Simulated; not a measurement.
## Electronic structure of KF in real space

```xyz
4
Lattice="0.0000 -2.6735 -2.6735 0.0000 2.6735 -2.6735 5.3470 0.0000 0.0000" Properties=species:S:1:pos:R:3 pbc="T T T"
K     2.5735    0.0000   -2.6735
K     5.2470    0.0000    0.0000
F     0.0000    0.0000   -2.6735
F     2.6735    0.0000    0.0000
```

Space group I4mm; changed on purpose from its base cell (all K atoms moved -0.100 Å, as atom 1 along Cartesian [1 0 0]).

All numbers below come from DFT r2SCAN, scalar-relativistic, plane waves, PAW.

The density is the valence pseudo-density of a PAW calculation; it isn't the true density close to the nuclei.

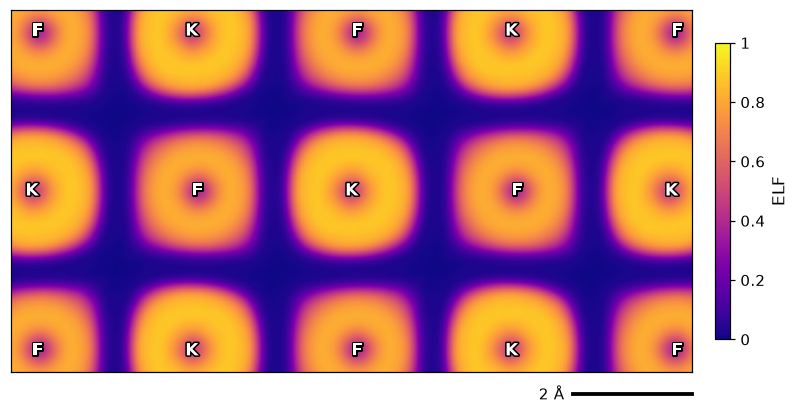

Figure 1. ELF on the (11̄0) plane of the conventional cell.

Question: Describe what can be read from this map.

Answer: The plane passes through K and F nuclei.
K–F (2.57 Å): the ELF is about 0.05 at the midpoint; an ionic contact with no shared pair.
K–F (2.68 Å): the ELF is about 0.05 at the midpoint (an ionic contact with no shared pair).
K–F (2.77 Å): the ELF is about 0 at the midpoint (a largely ionic contact).
The features right at K lie inside the PAW spheres, where the map follows smoothed inner orbitals and isn't to be read closely.

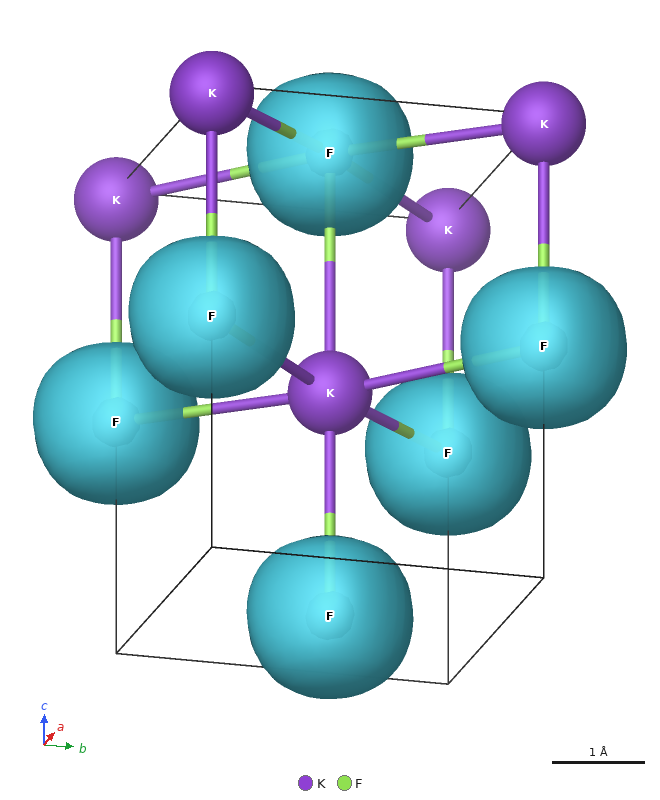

Figure 2. Isosurface of the electron localisation function at 0.65 (cyan), seen at an oblique angle. Only the valence region is drawn (cores and ρ < 0.01 e/Å³ removed). Sticks mark near contacts.

Question: Identify the bonds, lone pairs and shells in this picture.

Answer: At this value the surface marks out two regions wrapped around F (the valence shell of each), counted in one cell of 4 atoms. Regions shared between cells count once.

Question: Does the calculation make it a metal, or give it a gap?

Answer: It is gapped, with a Kohn–Sham gap of 6.8 eV at the computed k-points, an upper bound to the gap of this method.

Cost: the r2SCAN single point behind this (2 atoms in its input) took 7.8 s on one thread of Arm Neoverse V1, with a peak memory of 0.41 GiB. Command: `dft run input.yaml --threads 1 --pin off --max-ram 2560MiB --backend cpu --events-out ev --progress --plain --runs-dir out`. The host was shared with other jobs. The program was a development build.
